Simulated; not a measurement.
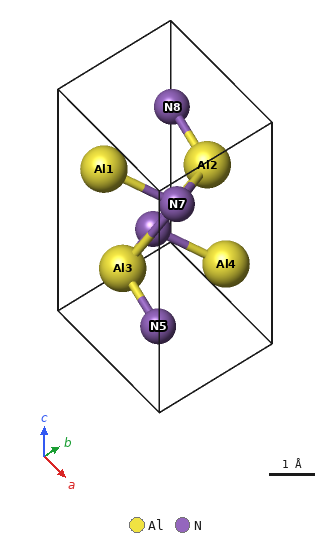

The input geometry of the first run (ball-and-stick view of the cell of the calculation, set on other vectors, seen slightly off an axis; atoms are numbered from 1 in the order of the input). An atom can appear more than once, as a periodic image. Near neighbours in the periodic cell (some may lie outside the picture): Al has 5 N at 1.89 to 2.20 Å; N has 5 Al at 1.89 to 2.20 Å.

**AlN: a failed or faulty run and its cure**

System: AlN (8 atoms in the cell).
Method of the first run: DFT, LDA, plane waves, PAW, PAW set soft_1, no spin polarisation.

The structure derives from a Materials Project entry. Some settings of this run were made unusual or wrong on purpose. Text and figures count atoms from 1; the logs count them from 0 in places.

## The input, the first run
```yaml
crystal:
  lattice:
    - [-3.2758593877, 0.0, 0.0]
    - [0.0, 0.0, -4.1006874301]
    - [0.0, -5.6739548979, 0.0]
  atoms:
    - { symbol: Al, position: [0.5570842572, 0.288822759, 0.1666666667] }
    - { symbol: Al, position: [0.9429157428, 0.211177241, 0.6666666667] }
    - { symbol: Al, position: [1.0570842572, 0.788822759, 0.3333333333] }
    - { symbol: Al, position: [0.4429157428, 0.711177241, 0.8333333333] }
    - { symbol: "N", position: [0.555546646, 0.7530334677, 0.1666666667] }
    - { symbol: "N", position: [0.944453354, 0.7469665323, 0.6666666667] }
    - { symbol: "N", position: [1.055546646, 0.2530334677, 0.3333333333] }
    - { symbol: "N", position: [0.444453354, 0.2469665323, 0.8333333333] }
basis:
  ecutwfc: 520.0
  ecutrho_ratio: 1
kpoints:
  mp_grid: { grid: [8, 6, 4] }
hamiltonian:
  xc: lda
  pseudopotentials: { kind: paw, paw: { folder: soft_1 } }
scf:
  occupations: { method: gaussian, width: 0.05 }
  max_iter: 100
output:
  forces: true
  eigenvalues: true
  stress: true
```

Command:
```bash
dft run input.yaml --threads 2 --pin off --max-ram 4096MiB --backend cpu --events-out ev --progress --plain --runs-dir out
```

Hardware: 2 threads of Arm Neoverse N1, 98 GiB of memory available, shared host.

## Output, shortened to warnings, some set-up lines, iterations and results (the first run)
```
Warning: basis.ecutrho_ratio = 1 (ecutrho = 520 eV) is below the records' recommended 1680 eV
Warning: [file] the record states the generating functional pbe (its physics header spells it `PBE`), which answers neither for hamiltonian.xc's functional nor for the lda family's — results may be inconsistent (PPs are generated against a specific XC)
Warning: [file] the record states the generating functional pbe (its physics header spells it `PBE`), which answers neither for hamiltonian.xc's functional nor for the lda family's — results may be inconsistent (PPs are generated against a specific XC)
Basis set: ecut = 520 eV, 2055 PW (Γ)
Symmetry: 4 space group operations
k-points: 78 of 192
Initial density: superposition of atomic densities (chi_scale 0.1, normalization cell, long waves kept (reshape's long-wave potential 0.00 eV rms))
[...]
SCF iter   1: F=—  HF=-3564.222240 eV  |F-HF|=—  |Δ(HF+E_count)|=         —  Δρ=1.38e-1  dr2=1.76e1  ethr=3.10e-3  ⟨swp⟩=7.1  Hψ=10091  notcnv=0  defer=2
SCF iter   2: F=—  HF=-3558.490693 eV  |F-HF|=—  |Δ(HF+E_count)|=    5.73e0  Δρ=3.45e-2  dr2=6.36e-1  ethr=3.10e-3  ⟨swp⟩=3.1  Hψ=4462  notcnv=0  defer=281
SCF iter   3: F=—  HF=-3558.239489 eV  |F-HF|=—  |Δ(HF+E_count)|=   2.51e-1  Δρ=1.30e-2  dr2=7.41e-2  ethr=1.99e-3  ⟨swp⟩=1.0  Hψ=2010  notcnv=0  defer=281
SCF iter   4: F=—  HF=-3558.208579 eV  |F-HF|=—  |Δ(HF+E_count)|=   3.09e-2  Δρ=5.50e-4  dr2=1.50e-4  ethr=2.31e-4  ⟨swp⟩=2.4  Hψ=2279  notcnv=0  defer=281
SCF iter   5: F=—  HF=-3558.208575 eV  |F-HF|=—  |Δ(HF+E_count)|=   3.56e-6  Δρ=7.01e-5  dr2=2.10e-6  ethr=4.70e-7  ⟨swp⟩=2.0  Hψ=2796  notcnv=0  defer=203
SCF iter   6: F=—  HF=-3558.208576 eV  |F-HF|=—  |Δ(HF+E_count)|=   7.04e-7  Δρ=1.37e-5  dr2=8.29e-8  ethr=3.13e-10  ⟨swp⟩=12.4  Hψ=10018  notcnv=0
SCF iter   7: F=-3558.208576 eV  HF=-3558.208576 eV  |F-HF|=5.83e-10  |Δ(HF+E_count)|=   2.72e-8  Δρ=1.68e-6  dr2=1.21e-9  ethr=2.59e-10  ⟨swp⟩=2.0  Hψ=5964  notcnv=0
SCF 1 converged in 7 iterations: F = -3558.208576 eV  dr2 = 1.21e-9
SCF converged after 7 iterations
Free energy (F): -3558.208576 eV
Harris-Foulkes:  -3558.208576 eV  (|F-HF|=5.83e-10)
Internal energy: -3558.208576 eV  (E = F + TS)
E sigma→0 (E₀):  -3558.208576 eV
Fermi energy:    10.818546 eV
--- Per-component energies (eV) ---
  E_band       = 86.025032
  E_kinetic    = 634.473292
  E_local      = -798.191206  (includes V_loc(G=0)·N_el)
  E_nonlocal   = 185.351954
  E_hartree    = 298.515018
  E_xc         = -395.081310
  E_vxc        = -430.822483  (∫ρ·V_xc dr)
  E_paw        = -2258.275535  (= ΣΔE_a)
  E_vpaw       = -102.061812  (= ΣTr[D̂ρ^β])
  E_aug_tail   = 0.244768  (compensation charges beyond the density's cutoff)
  E_ewald      = -1225.788599
  E_core_change = 0.543042  (= ΣΔE_core)
  E_smearing   = -0.000000  (= −TS)
  E_closure    = 0.000000  (closes the sum)
  Σ components = -3558.208576   (vs F -3558.208576, Δ=0.00e0)
--- Forces (eV/Å), atoms counted from 1 ---
  atom   1  Al     0.50248764    -0.02362059     1.34274932
  atom   2  Al    -0.50248764    -0.02362059    -1.34274932
  atom   3  Al     0.50248764     0.02362059     1.34274932
  atom   4  Al    -0.50248764     0.02362059    -1.34274932
  atom   5  N      0.33576701     0.40410334    -0.12543835
  atom   6  N     -0.33576701     0.40410334     0.12543835
  atom   7  N      0.33576701    -0.40410334    -0.12543835
  atom   8  N     -0.33576701    -0.40410334     0.12543835
  max |Σ_I F_I| component: 1.11e-16 eV/Å
--- Stress (GPa, compression-positive) ---
       -3.452125       0.000000      -1.743572
        0.000000      -0.638667       0.000000
       -1.743572       0.000000       7.844371
  P = ⅓ Tr σ = 1.2512 GPa (12.512 kbar)
settings of this run that can trade accuracy for cost: basis.ecutrho_ratio < 4. Do not mix this run's numbers with those of runs without the same settings; the input reference describes each key
```

What went wrong, and how is the input to be mended?

Answer. A setting was made wrong on purpose: a density cutoff below the usual four times the waves' (`basis.ecutrho_ratio`). The density grid cannot represent the products of the waves. The program still converged; that alone doesn't make its numbers results for the intended system. Warnings of the run: the cutoff is below the recommended one; the PAW datasets were made with another functional.

A run of the same system that converges differs from this input as follows (lines with − go, lines with + come):
```diff
-  ecutrho_ratio: 1
-  max_iter: 100
```

## Output, shortened to warnings, some set-up lines, iterations and results (the second run)
```
Warning: [file] the record states the generating functional pbe (its physics header spells it `PBE`), which answers neither for hamiltonian.xc's functional nor for the lda family's — results may be inconsistent (PPs are generated against a specific XC)
Warning: [file] the record states the generating functional pbe (its physics header spells it `PBE`), which answers neither for hamiltonian.xc's functional nor for the lda family's — results may be inconsistent (PPs are generated against a specific XC)
Basis set: ecut = 520 eV, 2055 PW (Γ)
Symmetry: 4 space group operations
k-points: 78 of 192
Initial density: superposition of atomic densities (chi_scale 0.1, normalization cell, long waves kept (reshape's long-wave potential 0.00 eV rms))
[...]
SCF iter   1: F=—  HF=-3563.966320 eV  |F-HF|=—  |Δ(HF+E_count)|=         —  Δρ=1.38e-1  dr2=1.74e1  ethr=3.10e-3  ⟨swp⟩=6.9  Hψ=10041  notcnv=0  defer=1
SCF iter   2: F=—  HF=-3558.293555 eV  |F-HF|=—  |Δ(HF+E_count)|=    5.67e0  Δρ=3.46e-2  dr2=6.40e-1  ethr=3.10e-3  ⟨swp⟩=3.0  Hψ=4458  notcnv=0  defer=279
SCF iter   3: F=—  HF=-3558.040346 eV  |F-HF|=—  |Δ(HF+E_count)|=   2.53e-1  Δρ=1.30e-2  dr2=7.34e-2  ethr=2.00e-3  ⟨swp⟩=1.0  Hψ=1987  notcnv=0  defer=279
SCF iter   4: F=—  HF=-3558.009769 eV  |F-HF|=—  |Δ(HF+E_count)|=   3.06e-2  Δρ=5.75e-4  dr2=1.68e-4  ethr=2.29e-4  ⟨swp⟩=2.5  Hψ=2352  notcnv=0  defer=281
SCF iter   5: F=—  HF=-3558.009749 eV  |F-HF|=—  |Δ(HF+E_count)|=   2.08e-5  Δρ=6.88e-5  dr2=1.93e-6  ethr=5.24e-7  ⟨swp⟩=2.0  Hψ=2793  notcnv=0  defer=203
SCF iter   6: F=—  HF=-3558.009747 eV  |F-HF|=—  |Δ(HF+E_count)|=   1.49e-6  Δρ=1.33e-5  dr2=7.87e-8  ethr=3.13e-10  ⟨swp⟩=12.5  Hψ=10064  notcnv=0
SCF iter   7: F=-3558.009747 eV  HF=-3558.009747 eV  |F-HF|=1.12e-9  |Δ(HF+E_count)|=   2.63e-8  Δρ=1.84e-6  dr2=1.76e-9  ethr=2.46e-10  ⟨swp⟩=2.0  Hψ=6000  notcnv=0
SCF 1 converged in 7 iterations: F = -3558.009747 eV  dr2 = 1.76e-9
SCF converged after 7 iterations
Free energy (F): -3558.009747 eV
Harris-Foulkes:  -3558.009747 eV  (|F-HF|=1.12e-9)
Internal energy: -3558.009747 eV  (E = F + TS)
E sigma→0 (E₀):  -3558.009747 eV
Fermi energy:    10.815614 eV
--- Per-component energies (eV) ---
  E_band       = 85.954255
  E_kinetic    = 634.568963
  E_local      = -797.299074  (includes V_loc(G=0)·N_el)
  E_nonlocal   = 184.933197
  E_hartree    = 298.280708
  E_xc         = -395.156412
  E_vxc        = -430.936483  (∫ρ·V_xc dr)
  E_paw        = -2258.091434  (= ΣΔE_a)
  E_vpaw       = -101.874537  (= ΣTr[D̂ρ^β])
  E_aug_tail   = -0.000140  (compensation charges beyond the density's cutoff)
  E_ewald      = -1225.788599
  E_core_change = 0.543042  (= ΣΔE_core)
  E_smearing   = -0.000000  (= −TS)
  E_closure    = -0.000000  (closes the sum)
  Σ components = -3558.009747   (vs F -3558.009747, Δ=0.00e0)
--- Forces (eV/Å), atoms counted from 1 ---
  atom   1  Al     0.49820746    -0.02564474     1.35631507
  atom   2  Al    -0.49820746    -0.02564474    -1.35631507
  atom   3  Al     0.49820746     0.02564474     1.35631507
  atom   4  Al    -0.49820746     0.02564474    -1.35631507
  atom   5  N      0.32453893     0.40565457    -0.13148625
  atom   6  N     -0.32453893     0.40565457     0.13148625
  atom   7  N      0.32453893    -0.40565457    -0.13148625
  atom   8  N     -0.32453893    -0.40565457     0.13148625
  max |Σ_I F_I| component: 0.00e0 eV/Å
--- Stress (GPa, compression-positive) ---
       -3.796107       0.000000      -1.738466
        0.000000      -1.014135       0.000000
       -1.738466       0.000000       7.343275
  P = ⅓ Tr σ = 0.8443 GPa (8.443 kbar)
```

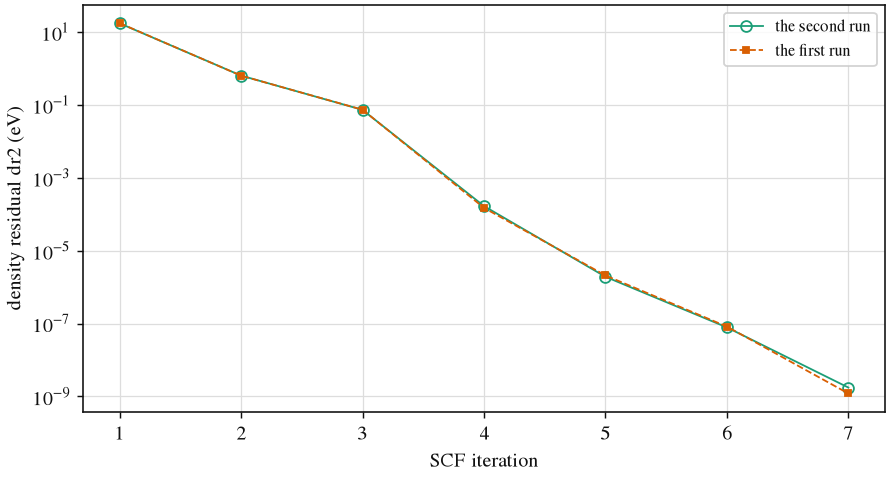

Convergence of the two runs: density residual dr2 against the SCF iteration. The second run takes 7 iterations in all, and the first run takes 7.

## The two runs side by side

```tsv
quantity	the first run	the second run
outcome	converged	converged
free energy per atom (eV)	−444.7761	−444.7512
gap on the mesh (eV)	3.50	3.49
pressure (GPa)	1.25	0.84
largest force (eV/Å)	1.434	1.445
SCF iterations	7	7
irreducible k-points	78	78
plane waves at Γ	2055	2055
wall time (shared host)	13 s	12 s
```

The free energy of the second run is 24.9 meV per atom higher, which comes mainly from the change of cutoff or grids; a solver setting shouldn't move a converged energy. The pressure goes from 1.25 to 0.84 GPa. The number of SCF iterations is the same.

Notes on the second run: Warnings of the run: the PAW datasets were made with another functional.
